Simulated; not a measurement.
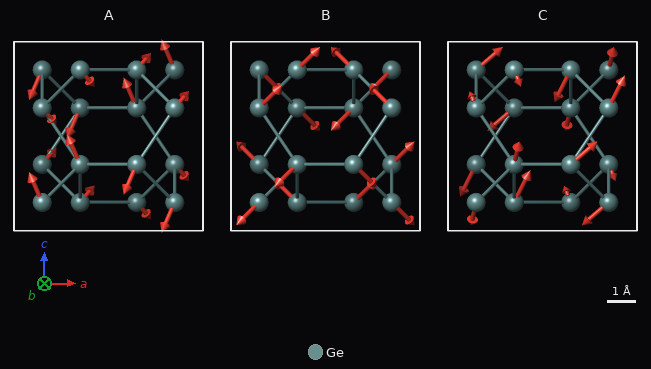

Modes of a crystal of Ge, space group Ia-3 (No. 206), at the zone centre (one member of each degenerate set). The red arrows give the relative displacements of the atoms. The picture is a ball-and-stick view of the conventional cell (2 times the calculation's cell), seen along the b axis. Lengths and directions refer to the drawn axes.

The calculation used DFT r2SCAN, scalar-relativistic, plane waves, PAW.

Which are infrared-active and which Raman-active?

Answer. A is T_u, infrared-active by symmetry (219 cm⁻¹). B is A_u, silent by symmetry (neither infrared- nor Raman-active) (105 cm⁻¹). C is T_g, Raman-active by symmetry (95 cm⁻¹). The crystal has a centre of inversion, so no mode is both. In a metal the free carriers screen the infrared response.

Time and hardware: the r2SCAN phonon run behind this took 7.3 min of wall time on 2 threads of Arm Neoverse V2, with a peak memory of 3 GiB. The host was shared with other jobs. The program was a development build.
